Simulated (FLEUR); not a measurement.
# TaRu: 5 runs along one coordinate

System: TaRu (2 atoms in the cell).
Method: Kohn-Sham DFT of a periodic cell, LDA, all-electron, no spin polarisation (FLEUR MaX-R8.1 (later development tree)).

The 5 runs differ only in the geometry, by an even scaling of the cell at fixed fractional positions. The structure derives from an entry of the Crystallography Open Database.

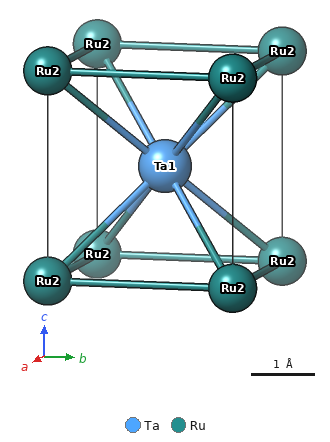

Figure 1. The structure of run 3 (ball-and-stick view of the cell of the calculation, seen slightly off an axis; atoms are numbered from 1 in the order of the input). An atom can appear more than once, as a periodic image.

### Input of run 3
```
<?xml version="1.0" encoding="UTF-8" standalone="no"?>
<fleurInput fleurInputVersion="0.39">
   <comment>
      TaRu                                                                                                
   </comment>
   <calculationSetup>
      <cutoffs Kmax="4.32" Gmax="13.4" GmaxXC="13.4" numbands="0"/>
      <scfLoop itmax="60" minDistance="0.00001" maxIterBroyd="15" imix="Anderson" alpha="0.05" precondParam="0.0" spinf="2.0" sdNocoIR="T"/>
      <coreElectrons ctail="T" frcor="F" kcrel="0" coretail_lmax="0"/>
      <xcFunctional name="vwn" relativisticCorrections="F"/>
      <magnetism jspins="1"/>
      <soc l_soc="F" theta="0.0" phi="0.0" spav="F"/>
      <expertModes spex="0" secvar="F"/>
      <geometryOptimization l_f="F" forcealpha="1.0" forcemix="BFGS" epsdisp="0.00001" epsforce="0.00001"/>
      <ldaU l_linMix="F" mixParam="0.05" spinf="1.0"/>
   </calculationSetup>
   <cell>
      <bzIntegration valenceElectrons="43.0" mode="hist" fermiSmearingEnergy="0.00183747">
         <kPointListSelection listName="default-1"/>
         <!-- k-points included here -->
         <xi:include xmlns:xi="http://www.w3.org/2001/XInclude" href="kpts.xml"> </xi:include>
      </bzIntegration>
      <!-- symmetry operations included here -->
      <xi:include xmlns:xi="http://www.w3.org/2001/XInclude" href="sym.xml"> </xi:include>
      <bulkLattice scale="1.0000000000">
         <bravaisMatrix>
            <row-1>    5.7693338584037992     0.0000000000000000     0.0000000000000000</row-1>
            <row-2>    0.0000000000000000     5.7693338584037992     0.0000000000000000</row-2>
            <row-3>    0.0000000000000000     0.0000000000000000     6.4042818362693996</row-3>
         </bravaisMatrix>
      </bulkLattice>
   </cell>
   <atomSpecies>
      <species name="Tantalum (Ta)" element="Ta" atomicNumber="73">
         <mtSphere radius="2.39" gridPoints="813" logIncrement="0.016"/>
         <atomicCutoffs lmax="10" lnonsphr="10"/>
         <electronConfig flipSpins="F">
            <coreConfig>(1s1/2) (2s1/2) (2p1/2) (2p3/2) (3s1/2) (3p1/2) (3p3/2) (4s1/2) (3d3/2) (3d5/2) (4p1/2) (4p3/2) (4d3/2) (4d5/2)</coreConfig>
            <valenceConfig>(5s1/2) (5p1/2) (5p3/2) (6s1/2) (4f5/2) (4f7/2) (5d3/2) (5d5/2)</valenceConfig>
            <stateOccupation state="(5d3/2)" spinUp="0.600000" spinDown="0.600000"/>
            <stateOccupation state="(5d5/2)" spinUp="0.900000" spinDown="0.900000"/>
         </electronConfig>
         <energyParameters s="6" p="6" d="5" f="4"/>
         <lo type="SCLO" l="0" n="5" eDeriv="0"/>
         <lo type="SCLO" l="1" n="5" eDeriv="0"/>
         <lo type="SCLO" l="2" n="5" eDeriv="2"/>
         <lo type="SCLO" l="3" n="4" eDeriv="2"/>
      </species>
      <species name="Ruthenium (Ru)" element="Ru" atomicNumber="44">
         <mtSphere radius="2.27" gridPoints="773" logIncrement="0.016"/>
         <atomicCutoffs lmax="9" lnonsphr="9"/>
         <electronConfig flipSpins="F">
            <coreConfig>(1s1/2) (2s1/2) (2p1/2) (2p3/2) (3s1/2) (3p1/2) (3p3/2) (3d3/2) (3d5/2)</coreConfig>
            <valenceConfig>(4s1/2) (4p1/2) (4p3/2) (5s1/2) (4d3/2) (4d5/2)</valenceConfig>
            <stateOccupation state="(5s1/2)" spinUp="0.500000" spinDown="0.500000"/>
            <stateOccupation state="(4d3/2)" spinUp="1.400000" spinDown="1.400000"/>
            <stateOccupation state="(4d5/2)" spinUp="2.100000" spinDown="2.100000"/>
         </electronConfig>
         <energyParameters s="5" p="5" d="4" f="4"/>
         <lo type="SCLO" l="0" n="4" eDeriv="0"/>
         <lo type="SCLO" l="1" n="4" eDeriv="0"/>
         <lo type="SCLO" l="1" n="4" eDeriv="1"/>
         <lo type="SCLO" l="2" n="4" eDeriv="2"/>
         <lo type="SCLO" l="3" n="4" eDeriv="2"/>
      </species>
   </atomSpecies>
   <atomGroups>
      <atomGroup species="Tantalum (Ta)">
         <relPos label="                   1">1.000/2.000 1.000/2.000 1.000/2.000</relPos>
         <force calculate="T" relaxXYZ="TTT"/>
      </atomGroup>
      <atomGroup species="Ruthenium (Ru)">
         <relPos label="                   2">.0000000000 .0000000000 .0000000000</relPos>
         <force calculate="T" relaxXYZ="TTT"/>
      </atomGroup>
   </atomGroups>
   <output dos="F" band="F" slice="F">
      <checks vchk="F" cdinf="F"/>
      <bandDOS minEnergy="-.5*Htr" maxEnergy="0.5*Htr" sigma="0.015" storeEVData="T"/>
      <vacuumDOS vacdos="F" integ="F" star="F" nstars="0" locx1="0.0" locy1="0.0" locx2="0.0" locy2="0.0" nstm="0" tworkf="0.0"/>
      <unfoldingBand unfoldBand="F" supercellX="1" supercellY="1" supercellZ="1"/>
      <plotting iplot="0" polar="F">
         <plot TwoD="T" vec1="  1.0  0.0  0.0" vec2="  0.0  1.0  0.0" vec3="  0.0  0.0  1.0" zero="  0.0  0.0  0.0" file="plot"/>
      </plotting>
      <chargeDensitySlicing numkpt="0" minEigenval="0.0" maxEigenval="0.0" nnne="0" pallst="F"/>
      <specialOutput eonly="F"/>
      <moessbauerParams electricFieldGradient="T" isomerShift="T" coreHyperfine="T" valenceHyperfine="T"/>
      <magneticCircularDichroism mcd="F" energyLo="-10.0" energyUp="0.0"/>
   </output>
  <!-- We include the file relax.xml here to enable relaxations (see documentation) -->
  <xi:include xmlns:xi="http://www.w3.org/2001/XInclude" href="relax.xml"> <xi:fallback/> </xi:include>
</fleurInput>
```

Command:
```bash
inpgen -f crystal.txt -profile fastHighL; fleur_MPI
```

Run 4 has the same physical settings and fractional positions; its lattice vectors (Å) are:
```
   3.093176    0.000000    0.000000
   0.000000    3.093176    0.000000
   0.000000    0.000000    3.433597
```

### Results, with one run withheld

```tsv
run	volume per atom (Å³)	free energy per atom, from the lowest run given (meV)
1	14.846	6.63
2	15.162	0.00
3	15.794	20.97
4	16.426	?
5	16.742	121.56
```

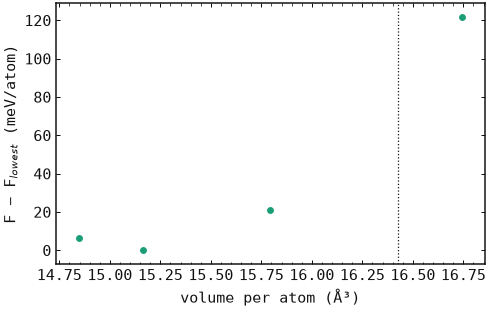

Figure 2. Free energy per atom of the runs given; the dotted line marks run 4.

What should run 4 give?

A quadratic polynomial in V^(−2/3) (the Birch–Murnaghan form), fitted to the 4 runs given, misses them by at most 0.05 meV per atom. With x = V^(−2/3) − 0.16011 Å⁻², it reads F = 10.511 − 6896 x + 1.1357e+06 x² (meV per atom). At run 4 it gives 80.00 meV per atom, and the run itself gives 80.13. The fit has its minimum at 15.175 Å³ per atom, where V d²F/dV² gives 284 GPa. Cell shape and fractional positions are held, so this is the stiffness under even scaling; the relaxed bulk modulus wasn't computed.

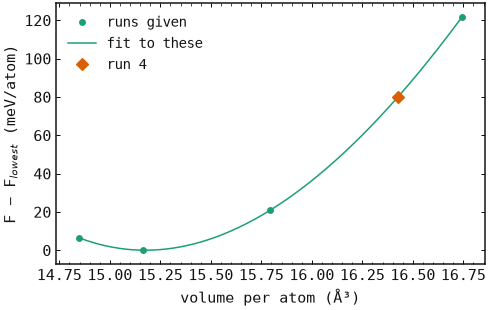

Figure 3. The fit and the withheld run.

### Output (run 4)
```
Welcome to FLEUR        (www.flapw.de)
      MaX-Release 8.1          (www.max-centre.eu)

 ========== k-point set info ==========
 Selected k-point list: default-1
 k-point list type: mesh
 9 x 9 x 8
 Number of k points: 75

 ------------Calculation Setup---------------------------
 Number of MPI-tasks      :            1
 Number of PE/node        :            1
 Number of OMP-threads    :            1
 Most efficient MPI parallelization for:
           1           3           5          15          25          75
 Additional eigenvalue parallelization possible
 Number of basis functions:          392
 Approximate size of matrices (H+S) per k-point:         0.002 GB
 --------------------------------------------------------

 Iteration:     1   Distance:      18.29541326 me/bohr^3

 Iteration:     2   Distance:      14.74488317 me/bohr^3

 Iteration:     3   Distance:       8.41678374 me/bohr^3

 Iteration:     4   Distance:       5.35670847 me/bohr^3

 Iteration:     5   Distance:       4.47455845 me/bohr^3

 Iteration:     6   Distance:       1.54751076 me/bohr^3

 Iteration:     7   Distance:       1.59766700 me/bohr^3

 Iteration:     8   Distance:       0.35621208 me/bohr^3

 Iteration:     9   Distance:       0.25635013 me/bohr^3

 Iteration:    10   Distance:       0.04699014 me/bohr^3

 Iteration:    11   Distance:       0.04103591 me/bohr^3

 Iteration:    12   Distance:       0.00543643 me/bohr^3

 Iteration:    13   Distance:       0.00283762 me/bohr^3

 Iteration:    14   Distance:       0.00139790 me/bohr^3

 Iteration:    15   Distance:       0.00020706 me/bohr^3

 Iteration:    16   Distance:       0.00014229 me/bohr^3

 Iteration:    17   Distance:       0.00009666 me/bohr^3

 Iteration:    18   Distance:       0.00003861 me/bohr^3

 Iteration:    19   Distance:       0.00001346 me/bohr^3

 Iteration:    20   Distance:       0.00000262 me/bohr^3

 ********************************************************************
 Run finished successfully
 Stop message:
   all done
 ********************************************************************
```

Notes: Spin–orbit coupling is left out, which matters for Ta.

Time and hardware: 5 timed runs behind this (LDA equation of state; inputs of 2 atoms) took 62 to 81 s of wall time each (median 68 s), on one thread of Arm Neoverse V2. The hosts were shared, so the times are rough.
